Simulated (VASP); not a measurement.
**Geometry relaxation of CdTe**

The run: geometry relaxation of CdTe (2 atoms in the cell). Method and program: Kohn-Sham DFT of a periodic cell, PBEsol, VASP PAW PBE potentials, recommended, no spin polarisation (VASP 6.6.1).

The structure derives from an entry of the Crystallography Open Database.

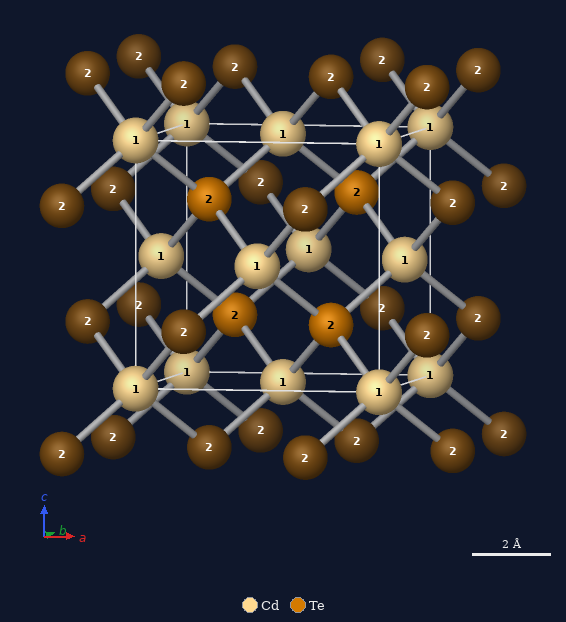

Figure 1. The starting structure (ball-and-stick view of the cell 4 times as large as that of the calculation, set on its symmetry axes, seen at an oblique angle; neighbours outside the cell are drawn fainter; atoms are numbered from 1 in the order of the input).

Key numbers

```tsv
quantity	value
outcome	converged
space group (tolerance 0.01 Å)	F-43m (216)
electrons treated	18
free energy	−5.4855 eV
Fermi energy	2.467 eV
gap on the k-point mesh	0.70 eV
pressure	0.88 GPa
final volume	67.15 Å³
largest force (length of the vector)	under 0.001 eV/Å
hardware	1 thread of Intel Xeon @ 2.50GHz (Skylake/Cascade Lake), 160 GiB of memory available, shared host
wall time	39 s
peak memory	0.21 GiB
```

INCAR
```
PREC     = Accurate       # precision mode
ENCUT    = 600            # plane-wave cutoff, eV
EDIFF    = 1E-7           # SCF threshold, eV
ISMEAR   = 0              # smearing method
SIGMA    = 0.03           # smearing width, eV
LREAL    = F              # projectors in reciprocal space
LASPH    = T              # aspherical terms in the spheres
NELM     = 80             # most SCF steps
ALGO     = Normal         # electronic algorithm
ISIF     = 2              # what is computed and relaxed
LWAVE    = F              # write WAVECAR
LCHARG   = F              # write CHGCAR
GGA      = PS             # functional
IBRION   = 2              # ionic algorithm
NSW      = 40             # ionic steps
EDIFFG   = -0.01          # ionic threshold
```

KPOINTS
```
regular mesh
0
Gamma
  8 8 8
```

POSCAR
```
CdTe                                    
1.0
    0.0000000000      3.2260002281      3.2260002281
    3.2260002281      0.0000000000      3.2260002281
    3.2260002281      3.2260002281      0.0000000000
  Cd              Te            
     1     1
Direct
     0.0000000000000000    0.0000000000000000    0.0000000000000000
     0.2500000000000000    0.2500000000000000    0.2500000000000000
```

Run as:
```bash
cat potpaw_PBE.64/Cd/POTCAR potpaw_PBE.64/Te/POTCAR > POTCAR
mpirun -np 1 vasp_std > vasp.out
```

OSZICAR
```
N       E                     dE             d eps       ncg     rms          rms(c)
DAV:   1     0.109692049000E+03    0.10969E+03   -0.91062E+03   762   0.135E+03
DAV:   2    -0.125290280544E+01   -0.11094E+03   -0.10650E+03   844   0.291E+02
DAV:   3    -0.569916080349E+01   -0.44463E+01   -0.44334E+01   899   0.609E+01
DAV:   4    -0.574058914331E+01   -0.41428E-01   -0.41424E-01  1065   0.524E+00
DAV:   5    -0.574075463597E+01   -0.16549E-03   -0.16549E-03   909   0.283E-01    0.561E+00
DAV:   6    -0.550411274841E+01    0.23664E+00   -0.54014E-01   869   0.104E+01    0.466E+00
DAV:   7    -0.548646871838E+01    0.17644E-01   -0.11372E-01   854   0.258E+00    0.188E+00
DAV:   8    -0.548546640330E+01    0.10023E-02   -0.10096E-02   789   0.141E+00    0.549E-01
DAV:   9    -0.548542717684E+01    0.39226E-04   -0.78401E-04   869   0.342E-01    0.126E-01
DAV:  10    -0.548545533633E+01   -0.28159E-04   -0.11811E-04   844   0.116E-01    0.564E-02
DAV:  11    -0.548547867214E+01   -0.23336E-04   -0.48409E-05   787   0.473E-02    0.346E-02
DAV:  12    -0.548547664308E+01    0.20291E-05   -0.50474E-06   884   0.175E-02    0.185E-02
DAV:  13    -0.548547656512E+01    0.77956E-07   -0.40460E-07   844   0.443E-03
   1 F= -.54854766E+01 E0= -.54854766E+01  d E =-.548548E+01
```

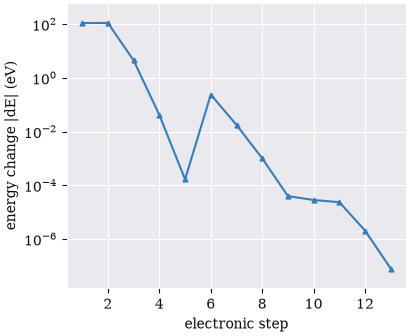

Figure 2. Convergence of the self-consistent field: energy change |dE| against the electronic step. It takes 13 electronic steps. The density is held fixed in the first few steps, and dE rises again when its update begins.

Parts of OUTCAR
```
PREC = Accurate
   ENCUT = 600
   EDIFF = 1E-7
   ISMEAR = 0
   LREAL = F
   LASPH = T
   NELM = 80
   ISIF = 2
   GGA = PS
   IBRION = 2
   NSW = 40
   EDIFFG = -0.01

 ion  position               nearest neighbor table
   1  0.000  0.000  0.000-   2 2.79   2 2.79   2 2.79   2 2.79
   2  0.250  0.250  0.250-   1 2.79   1 2.79   1 2.79   1 2.79

  LATTYP: Found a face centered cubic cell.
 ALAT       =     6.4520004562

  Lattice vectors:

 A1 = (   0.0000000000,   3.2260002281,   3.2260002281)
 A2 = (   3.2260002281,   0.0000000000,   3.2260002281)
 A3 = (   3.2260002281,   3.2260002281,   0.0000000000)

Analysis of symmetry for initial positions (statically):
=====================================================================
 Subroutine PRICEL returns:
 Original cell was already a primitive cell.

 Routine SETGRP: Setting up the symmetry group for a
 face centered cubic supercell.

 Subroutine GETGRP returns: Found 24 space group operations
 (whereof 24 operations were pure point group operations)
 out of a pool of 48 trial point group operations.

The static configuration has the point symmetry T_d .

Analysis of symmetry for dynamics (positions and initial velocities):
=====================================================================
 Subroutine PRICEL returns:
 Original cell was already a primitive cell.

 Routine SETGRP: Setting up the symmetry group for a
 face centered cubic supercell.

 Subroutine GETGRP returns: Found 24 space group operations
 (whereof 24 operations were pure point group operations)
 out of a pool of 48 trial point group operations.

The dynamic configuration has the point symmetry T_d .

 Subroutine INISYM returns: Found 24 space group operations
 (whereof 24 operations are pure point group operations),
 and found     1 'primitive' translations

----------------------------------------------------------------------------------------

                                     Primitive cell

  volume of cell :      67.1465

  direct lattice vectors                    reciprocal lattice vectors
     0.000000000  3.226000228  3.226000228    -0.154990690  0.154990690  0.154990690
     3.226000228  0.000000000  3.226000228     0.154990690 -0.154990690  0.154990690
     3.226000228  3.226000228  0.000000000     0.154990690  0.154990690 -0.154990690

  length of vectors
     4.562253275  4.562253275  4.562253275     0.268451749  0.268451749  0.268451749

  position of ions in fractional coordinates (direct lattice)
     0.000000000  0.000000000  0.000000000
     0.250000000  0.250000000  0.250000000

  ion indices of the primitive-cell ions
   primitive index   ion index
                 1           1
                 2           2

----------------------------------------------------------------------------------------

 KPOINTS: regular mesh

Automatic generation of k-mesh.
 Grid dimensions read from file:
 generate k-points for:    8    8    8

 Generating k-lattice:

  Cartesian coordinates                     Fractional coordinates (reciprocal lattice)
    -0.019373836  0.019373836  0.019373836     0.125000000  0.000000000  0.000000000
     0.019373836 -0.019373836  0.019373836     0.000000000  0.125000000  0.000000000
     0.019373836  0.019373836 -0.019373836     0.000000000  0.000000000  0.125000000

  Length of vectors
     0.033556469  0.033556469  0.033556469

  Shift w.r.t. Gamma in fractional coordinates (k-lattice)
     0.000000000  0.000000000  0.000000000

 Subroutine IBZKPT returns following result:
 ===========================================

 Found     29 irreducible k-points:

 Following reciprocal coordinates:
            Coordinates               Weight
  0.000000  0.000000  0.000000      1.000000
  0.125000  0.000000  0.000000      8.000000
  0.250000  0.000000  0.000000      8.000000
  0.375000  0.000000  0.000000      8.000000
  0.500000  0.000000  0.000000      4.000000
  0.125000  0.125000  0.000000      6.000000
  0.250000  0.125000  0.000000     24.000000
  0.375000  0.125000  0.000000     24.000000
  0.500000  0.125000  0.000000     24.000000
 -0.375000  0.125000  0.000000     24.000000
 -0.250000  0.125000  0.000000     24.000000
 -0.125000  0.125000  0.000000     12.000000
  0.250000  0.250000  0.000000      6.000000
  0.375000  0.250000  0.000000     24.000000
  0.500000  0.250000  0.000000     24.000000
 -0.375000  0.250000  0.000000     24.000000
 -0.250000  0.250000  0.000000     12.000000
  0.375000  0.375000  0.000000      6.000000
  0.500000  0.375000  0.000000     24.000000
 -0.375000  0.375000  0.000000     12.000000
  0.500000  0.500000  0.000000      3.000000
  0.375000  0.250000  0.125000     24.000000
  0.500000  0.250000  0.125000     48.000000
 -0.375000  0.250000  0.125000     24.000000
 [... further k-points ...]
   k-points           NKPTS =     29   k-points in BZ     NKDIM =     29   number of bands    NBANDS=     13
   number of dos      NEDOS =    301   number of ions     NIONS =      2
   total plane-waves  NPLWV =  46656
   dimension x,y,z NGX =    36 NGY =   36 NGZ =   36
   dimension x,y,z NGXF=    72 NGYF=   72 NGZF=   72
   ions per type =               1   1
   NGX,Y,Z   is equivalent  to a cutoff of  13.12, 13.12, 13.12 a.u.
   NGXF,Y,Z  is equivalent  to a cutoff of  26.24, 26.24, 26.24 a.u.
 SYSTEM =  unknown system
   PREC   = accura    normal or accurate (medium, high low for compatibility)
   ISTART =      0    job   : 0-new  1-cont  2-samecut
   ICHARG =      2    charge: 1-file 2-atom 10-const
   ISPIN  =      1    spin polarized calculation?
   LNONCOLLINEAR =      F non collinear calculations
   LSORBIT =      F    spin-orbit coupling
   LASPH  =      T    aspherical Exc in radial PAW
   ENCUT  =  600.0 eV  44.10 Ry    6.64 a.u.   9.11  9.11  9.11*2*pi/ulx,y,z
   NELM   =     80;   NELMIN=  2; NELMDL= -5     # of ELM steps
   EDIFF  = 0.1E-06   stopping-criterion for ELM
   LREAL  =      F    real-space projection
   EDIFFG = -.1E-01   stopping-criterion for IOM
   NSW    =     40    number of steps for IOM
   IBRION =      2    ionic relax: 0-MD 1-quasi-New 2-CG
   NFREE  =      1    steps in history (QN), initial steepest desc. (CG)
   ISIF   =      2    stress and relaxation
   ISYM   =      2    0-nonsym 1-usesym 2-fastsym
   POTIM  = 0.5000    time-step for ionic-motion
   TEBEG  =    0.0;   TEEND  =   0.0 temperature during run
   PSTRESS=    0.0 pullay stress
   NELECT =      18.0000    total number of electrons
   NUPDOWN=      -1.0000    fix difference up-down
   EMIN   =  10.00;   EMAX   =-10.00  energy-range for DOS
   EFERMI =   0.00;   METHOD = LEGACY
   ISMEAR =     0;   SIGMA  =   0.03  broadening in eV -4-tet -1-fermi 0-gaus
   EFERMI_NEDOS =   21; number of points for ismear=-14 and -15
   IALGO  =     38    algorithm
   IMIX   =      4    mixing-type and parameters
     AMIX     =   0.40;   BMIX     =  1.00
     AMIX_MAG =   1.60;   BMIX_MAG =  1.00
  volume/ion in A,a.u.               =      33.57       226.56
  Fermi-wavevector in a.u.,A,eV,Ry     =   1.055580  1.994758 15.160288  1.114250
  Thomas-Fermi vector in A             =   2.190784
   LORBIT       =      0    0 simple, 1 ext, 2 COOP (PROOUT), +10 PAW based schemes
   GGA     = PS    functional components
   LHFCALC =     F    Hartree Fock is set to
   AEXX    =    0.0000 exact exchange contribution
   IVDW    =     0    specifies the selected vdW correction
   LEPSILON=     F    determine dielectric tensor
   LRPA    =     F    only Hartree local field effects (RPA)
 conjugate gradient relaxation of ions
 non-spin polarized calculation
 Gauss-broadening in eV      SIGMA  =   0.03
  energy-cutoff  :      600.00
  volume of cell :       67.15
 maximum number of plane-waves:      2272
   NGX = 19   NGY = 19   NGZ = 19

 number of electron      17.9999994 magnetization

 Free energy of the ion-electron system (eV)
  ---------------------------------------------------
  ext. energy  EPLUGINS =         0.00000000
  ---------------------------------------------------
  free energy    TOTEN  =        -5.48547657 eV

  energy without entropy =       -5.48547657  energy(sigma->0) =       -5.48547657

 E-fermi :   2.4665     XC(G=0):  -8.8413     alpha+bet : -7.5291

 val. band max:        2.3340789514   @ k =   0.0000   0.0000   0.0000
 cond. band min:       3.0364116176   @ k =   0.0000   0.0000   0.0000
 fundamental gap:      0.7023326662
 Fermi energy:         2.4665355127

 k-point     1 :       0.0000    0.0000    0.0000
  band No.  band energies     occupation
      1      -8.9568      2.00000
      2      -5.9701      2.00000
      3      -5.9701      2.00000
      4      -5.9701      2.00000
      5      -5.6949      2.00000
      6      -5.6949      2.00000
      7       2.3341      2.00000
      8       2.3341      2.00000
      9       2.3341      2.00000
     10       3.0364      0.00000
     11       6.8705      0.00000
     12       6.8705      0.00000
     13       6.8705      0.00000

 k-point     2 :       0.1250    0.0000    0.0000
  band No.  band energies     occupation
      1      -8.8955      2.00000
      2      -5.9584      2.00000
      3      -5.9584      2.00000
      4      -5.9249      2.00000
      5      -5.6959      2.00000
      6      -5.6959      2.00000
      7       1.0668      2.00000
      8       2.1905      2.00000
      9       2.1905      2.00000
     10       3.9413      0.00000
     11       6.8455      0.00000
     12       7.0881      0.00000
     13       7.0881      0.00000

 k-point     3 :       0.2500    0.0000    0.0000
  band No.  band energies     occupation
      1      -8.7464      2.00000
      2      -5.9324      2.00000
      3      -5.9324      2.00000
      4      -5.7706      2.00000
      5      -5.6955      2.00000
      6      -5.6955      2.00000
      7      -0.4679      2.00000
      8       1.8880      2.00000
      9       1.8880      2.00000
     10       4.2648      0.00000
     11       7.4308      0.00000
     12       7.4308      0.00000
     13       7.6351      0.00000

 k-point     4 :       0.3750    0.0000    0.0000
  band No.  band energies     occupation
      1      -8.5979      2.00000
      2      -5.9109      2.00000
      3      -5.9109      2.00000
      4      -5.6898      2.00000
      5      -5.6898      2.00000
      6      -5.5081      2.00000
      7      -1.7012      2.00000
      8       1.6285      2.00000
      9       1.6285      2.00000
     10       4.1486      0.00000
     11       7.4935      0.00000
     12       7.4935      0.00000
     13       8.9193      0.00000

 k-point     5 :       0.5000    0.0000    0.0000
  band No.  band energies     occupation
      1      -8.5374      2.00000
      2      -5.9035      2.00000
      3      -5.9035      2.00000
      4      -5.6856      2.00000
      5      -5.6856      2.00000
      6      -5.3382      2.00000
      7      -2.2186      2.00000
      8       1.5300      2.00000
      9       1.5300      2.00000
     10       4.0792      0.00000
     11       7.4585      0.00000
     12       7.4585      0.00000
     13       9.2733      0.00000

 [... the levels of 18 k-points are left out ...]

 k-point    24 :      -0.3750    0.2500    0.1250
  band No.  band energies     occupation
      1      -8.4741      2.00000
      2      -5.8774      2.00000
      3      -5.8639      2.00000
      4      -5.7122      2.00000
      5      -5.6895      2.00000
      6      -5.2400      2.00000
      7      -2.0190      2.00000
      8       0.1896      2.00000
      9       1.0171      2.00000
     10       5.5397      0.00000
     11       6.8236      0.00000
     12       8.2762      0.00000
     13       9.4694      0.00000

 [... further k-points ...]

------------------------ aborting loop because EDIFF is reached ----------------------------------------

  FORCE on cell =-STRESS in cart. coord.  units (eV):
  Direction    XX          YY          ZZ          XY          YZ          ZX
  --------------------------------------------------------------------------------------
  -------------------------------------------------------------------------------------
  Total        0.3691135      0.3691135      0.3691135      0.0000000      0.0000000      0.0000000
  in kB        8.8073922      8.8073922      8.8073922      0.0000000      0.0000000      0.0000000
  external PRESSURE =       8.8073922 kB  Pullay stress =       0.0000000 kB

 VOLUME and BASIS-vectors are now :
 -----------------------------------------------------------------------------
  energy-cutoff  :      600.00
  volume of cell :       67.15
      direct lattice vectors                 reciprocal lattice vectors
     0.000000000  3.226000228  3.226000228    -0.154990690  0.154990690  0.154990690
     3.226000228  0.000000000  3.226000228     0.154990690 -0.154990690  0.154990690
     3.226000228  3.226000228  0.000000000     0.154990690  0.154990690 -0.154990690

 POSITION                                       TOTAL-FORCE (eV/Angst)
 -----------------------------------------------------------------------------------
      0.00000      0.00000      0.00000        -0.000000     -0.000000     -0.000000
      1.61300      1.61300      1.61300         0.000000      0.000000      0.000000
 -----------------------------------------------------------------------------------
    total drift:                               -0.000000     -0.000000     -0.000000

  FREE ENERGIE OF THE ION-ELECTRON SYSTEM (eV)
  ---------------------------------------------------
  free  energy   TOTEN  =        -5.4854765651 eV

  energy  without entropy=       -5.4854765651  energy(sigma->0) =       -5.48547657

 reached required accuracy - stopping structural energy minimisation
```

CONTCAR
```
CdTe
   1.00000000000000
     0.0000000000000000    3.2260002281000002    3.2260002281000002
     3.2260002281000002    0.0000000000000000    3.2260002281000002
     3.2260002281000002    3.2260002281000002    0.0000000000000000
  Cd              Te
     1     1
Direct
     0.0000000000000000    0.0000000000000000    0.0000000000000000
     0.2500000000000000    0.2500000000000000    0.2500000000000000

  0.00000000E+00  0.00000000E+00  0.00000000E+00
  0.00000000E+00  0.00000000E+00  0.00000000E+00
```
